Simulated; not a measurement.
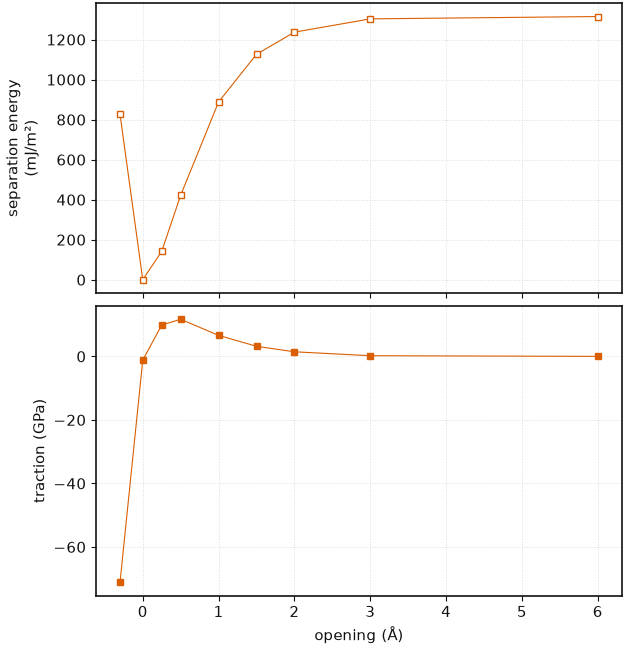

The plot gives the computed separation energy and traction against opening for P, space group P4/mmm (No. 123).

Starting cell:
```
CELL_PARAMETERS angstrom
-2.43474 0.00000 -0.00524
0.00000 -2.43463 0.00000
-0.01980 0.00000 9.58590
ATOMIC_POSITIONS crystal
P 0.00000 0.00000 0.87500
P 0.00000 0.00000 0.37500
P 0.00000 0.00000 0.12500
P 0.00000 0.00000 0.62500
```

Computed with an electronic-structure code: rigid opening of a crystal across a plane by lengthening cell vector c along the normal, one cut a cell, unrelaxed, by plane-wave density functional theory with PAW datasets, free energies less that of the undisturbed cell; scalar-relativistic. Level: PBEsol, no spin polarisation.

- wave cutoff: 420 eV
- k mesh: 24×24×6
- occupations: Gaussian
- smearing width: 0.15 eV
- k shift: (0, 0, 0) (mesh steps)
- start: relaxed
- height of the cut: 0 (fraction of cell vector c)

Question: What work of separation does the curve reach?

Answer: The energy levels off at about 1320 mJ/m², the work of separating the two rigid halves, or 658 mJ/m² for each new face on average.

Question: Is the given structure stable along this path?

Answer: Yes: the energy rises on both sides of the starting structure, which is therefore a minimum along this path.

The computed values:

```csv
opening (Å),separation energy (mJ/m²),traction (GPa)
-0.30,827.0,-71.18
0.00,0.0,-1.19
0.25,141.9,9.86
0.50,422.2,11.69
1.00,888.2,6.61
1.50,1126.4,3.18
2.00,1236.9,1.44
3.00,1303.3,0.21
6.00,1315.0,0.00
```

Run times: 9 of the runs behind this (PBEsol single point; inputs of 4 atoms) took 25 to 56 s of wall time each (median 37 s), on 2 threads of Intel Xeon Platinum 8259CL (Skylake/Cascade Lake). Launch command: `dft run input.yaml --threads 2 --pin off --max-ram 5120MiB --backend cpu --events-out ev --progress --plain --runs-dir out`. The hosts were shared with other jobs. The program was a development build.
